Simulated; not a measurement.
Structure data:

```
CELL_PARAMETERS angstrom
3.27025 0.00000 0.00000
-1.63513 2.91709 0.00000
0.00000 0.00000 16.66122
ATOMIC_POSITIONS crystal
W 0.00000 0.00000 0.50000
Se 0.33333 0.66667 0.60040
Se 0.33333 0.66667 0.39960
```

Question: Summarise the structure in words.

Answer: Its composition is WSe₂. Counting shared atoms by their share gives 1 W, 2 Se, or 3 atoms. W is coordinated by six Se in a trigonal prismatic arrangement at 2.53 to 2.57 Å. The Se atoms are each bonded to three W in a trigonal pyramidal arrangement at 2.53 to 2.57 Å. Some metal-metal contacts may not be counted. The contacts within bonding distance build WSe2 layers parallel to (001).

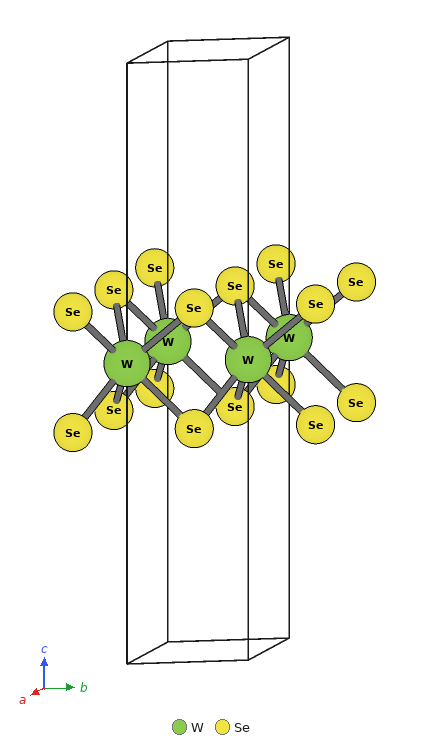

This ball-and-stick model is shown slightly off an axis. One simulation cell is framed, with atoms on its boundary repeated. The bonded neighbours beyond the faces are included.

Origin of the cell: a structure listed in the Materials Project. The cell was then strained or its atoms displaced on purpose. It went into a calculation with the program.

Run time: the PBEsol single point behind this (3 atoms in its input) took 47 s of wall time on one thread of Intel Xeon at 2.5 GHz (Skylake/Cascade Lake), with a peak memory of 0.59 GiB. The host was shared, and the program was a development build.
